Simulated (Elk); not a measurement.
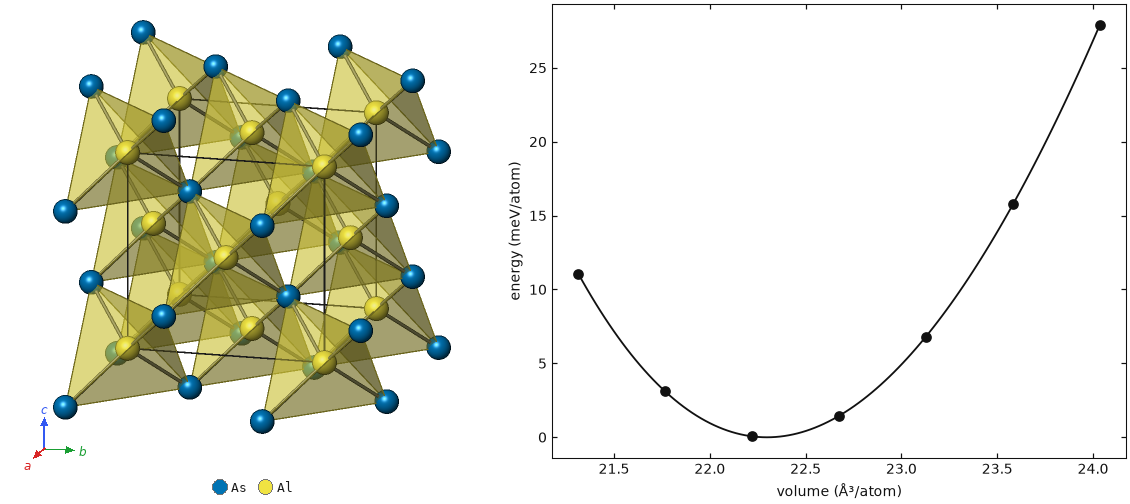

Plotted: energy against volume for AlAs, space group F-43m (No. 216). The conventional cell is drawn beside the plot.

Starting cell:
```
As Al
1.0
     0.00000    2.83040    2.83040
     2.83040    0.00000    2.83040
     2.83040    2.83040    0.00000
As Al
1 1
Direct
  0.75000 0.75000 0.75000
  0.00000 0.00000 0.00000
```

Computed with Elk 11.2.3 (patched build): all-electron LAPW DFT, no spin polarisation; energies at scaled volumes of the given cell, shape and fractions fixed, counted from the fit's minimum, third-order Birch-Murnaghan fit. Level: LDA.

```csv
setting,value
k mesh,8×8×8
occupations,Fermi–Dirac
smearing width,0.05 eV
potentials,APW+lo converged
program settings,rgkmax 10
```

This calculation gives: equilibrium volume 22.30 Å³/atom and bulk modulus 75.4 GPa.

Now Al is replaced by B on all its sites, which gives BAs in the same structure. The second calculation uses k mesh 10×10×10. How do these quantities change?

The equilibrium volume falls from 22.30 to 13.25 Å³/atom (−41 %) and the bulk modulus rises from 75.4 to 147.1 GPa (+95 %).

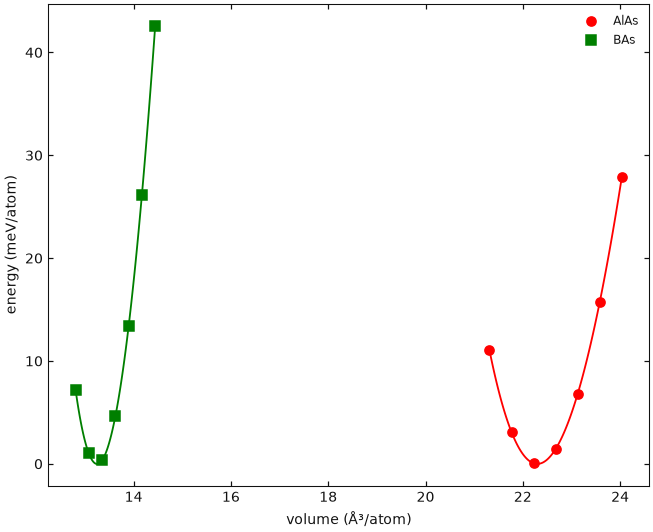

The two results together.

V0 and the bulk modulus come from third-order Birch–Murnaghan fits.

Cost: of two timed runs behind this (LDA equation of state; inputs of 2 atoms), the shorter took 9.6 min of wall time and the longer 17 min, on 4 threads of Intel Xeon Platinum 8488C (Sapphire Rapids) or Intel Xeon at 2.5 GHz (Skylake/Cascade Lake). Launch command: `OMP_NUM_THREADS=4 elk`. The hosts were shared, so the times are rough.
